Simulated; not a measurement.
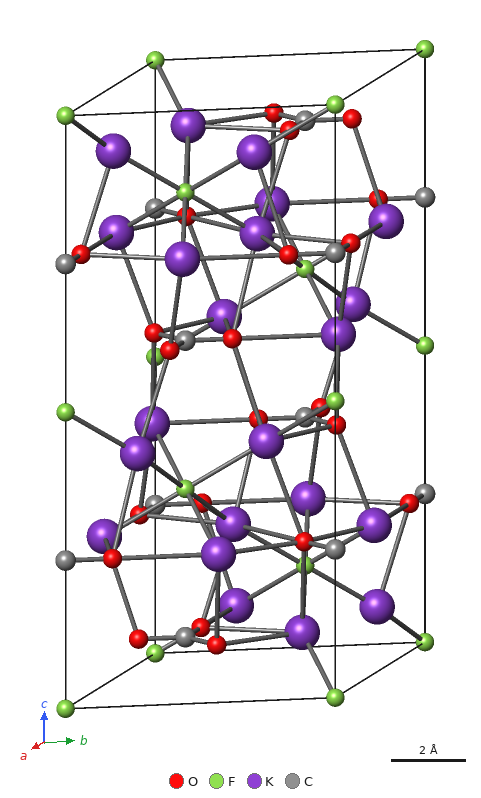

Drawn in the ball-and-stick manner and seen slightly off an axis. The outline marks the conventional unit cell. Cell: a = 7.50 Å, b = 7.50 Å, c = 16.58 Å, α = 90.00°, β = 90.00°, γ = 120.00°.

The geometry is that of a structure as deposited in the Crystallography Open Database, scaled to 103.4 % of the listed volume, without relaxation. It was the input of a calculation with the program.

Describe the arrangement of the atoms.

Its composition is K$_{3}$CO$_{3}$F. The space group is R-3c (No. 167); the lattice is rhombohedral (trigonal R). With Z = 6, the cell contains 18 K, 6 C, 18 O, 6 F. The O atoms are each bonded to five K and one C (about 2.8 to 3.0 Å to K, 1.3 Å to C). F is linked to six K in a distorted octahedral arrangement at about 2.6 Å. Each K is bonded to five O and two F (about 2.8 to 3.0 Å to O, 2.6 Å to F). The C atoms are each bonded to three O in a trigonal planar arrangement at about 1.3 Å. With all bonds counted the structure is a three-dimensional framework. Leaving out the bonds to K, what remains is separate CO3 groups.

Results below were computed with DFT, PAW plane waves, r2SCAN; the settings were a cutoff energy of 500 eV, k-points about 0.26 Å⁻¹ apart, Methfessel-Paxton smearing of 0.011 eV, no spin polarisation.

What does the calculation say: metal or gapped?

An insulator at this level, with a gap of 4.41 eV on the k-mesh.

What are the atomic charges by Bader's partition?

K +0.87 e; C +2.25 e; O -1.34 e; F -0.87 e.

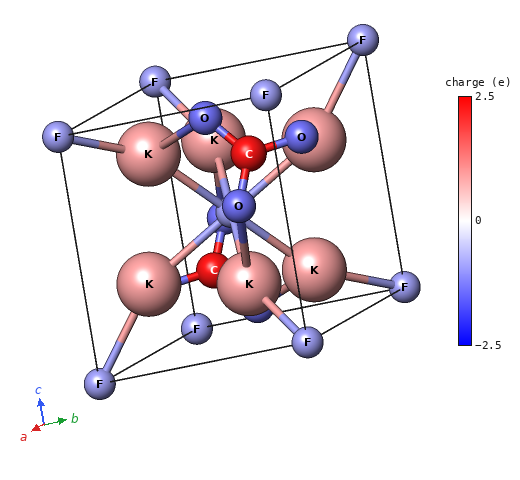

The atoms coloured by those charges. The run's cell of 16 atoms is drawn, so axes and origin can differ from the first picture.

Is this an equilibrium geometry for the method given?

No. The largest force is 0.37 eV/Å, on O. The pressure is -2.1 GPa, so the cell would contract.

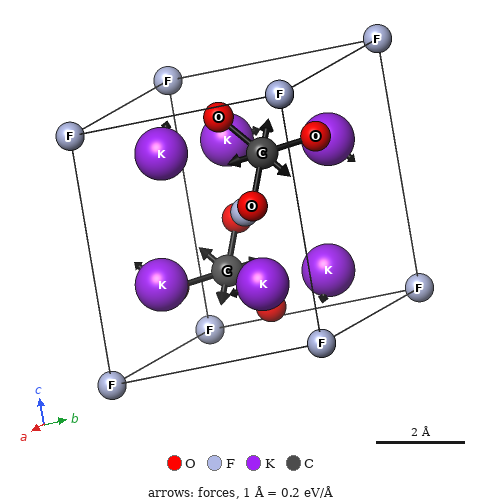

The forces as arrows. The run's cell of 16 atoms is drawn, so axes and origin can differ from the first picture.

Run time: the run behind this (16 atoms in its input) took 2.3 min of wall time on one thread of Arm Neoverse V2, with a peak memory of 1.2 GiB. Launch command: `dft run input.yaml --threads 1 --pin off --max-ram 2560MiB --backend cpu --events-out ev --progress --plain --runs-dir out`. The host was shared, and the program was a development build.
